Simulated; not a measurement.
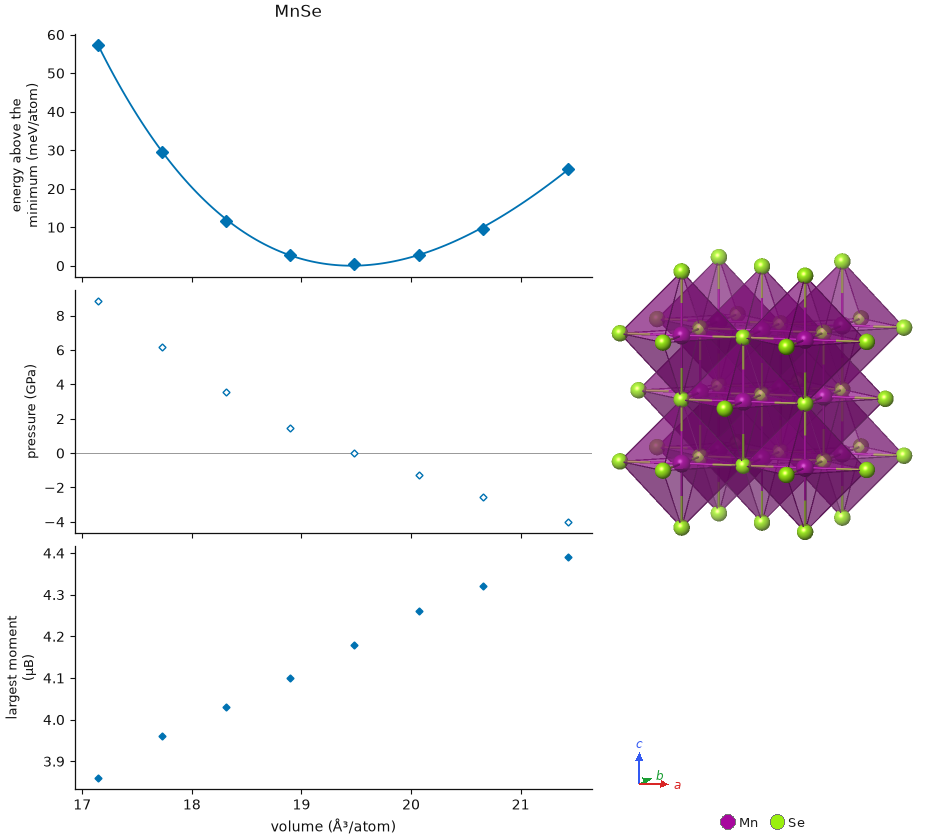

The plot gives the computed energy above the minimum, pressure and largest moment against volume for MnSe, space group Fm-3m (No. 225). The conventional cell is drawn beside the plot.

Structure:
```cif
data_structure
_symmetry_space_group_name_H-M 'P 1'
_symmetry_Int_Tables_number 1
_cell_length_a 3.8055
_cell_length_b 3.8055
_cell_length_c 3.8055
_cell_angle_alpha 60.000
_cell_angle_beta 60.000
_cell_angle_gamma 60.000
_cell_volume 38.97
loop_
_atom_site_label
_atom_site_type_symbol
_atom_site_fract_x
_atom_site_fract_y
_atom_site_fract_z
_atom_site_occupancy
Mn1 Mn 0.00000 0.00000 0.00000 1
Se1 Se 0.50000 0.50000 0.50000 1
```

Method: third-order Birch-Murnaghan fit to density functional energies at scaled volumes of the given relaxed cell, shape and atoms relaxed at each volume (as far as symmetry leaves them free); energies count from the fitted minimum; plane waves with PAW datasets, Γ-centred k mesh. Level: PBE, collinear spin. The state reached is ferromagnetic.

```csv
setting,value
wave cutoff,420 eV
k mesh,14×14×14
occupations,Gaussian
smearing width,0.1 eV
```

**What equilibrium volume and bulk modulus follow from the curve?**

A third-order Birch–Murnaghan fit gives V0 = 19.46 Å³/atom, B0 = 49.8 GPa and B′ = 5.9.

**Read off the course of the pressure.**

It falls from 8.84 GPa at volume 17.146 Å³/atom to −4.00 GPa at 21.433 Å³/atom, and changes sign near 19.48 Å³/atom.

Keep in mind: another magnetic order may lie lower.

Wall-clock times with 2 atoms in the input, where recorded: PBE single point (7 runs), 6.8 to 8.4 s each on one thread (processor not recorded); PBE cell relaxation, 24 s on 2 threads of Arm Neoverse V2. Launch command of the longest: `dft run input.yaml --threads 2 --pin off --max-ram 5120MiB --backend cpu --events-out ev --progress --plain --runs-dir out`. This isn't a like-for-like benchmark. Some hosts were shared with other jobs. The program was a development build.
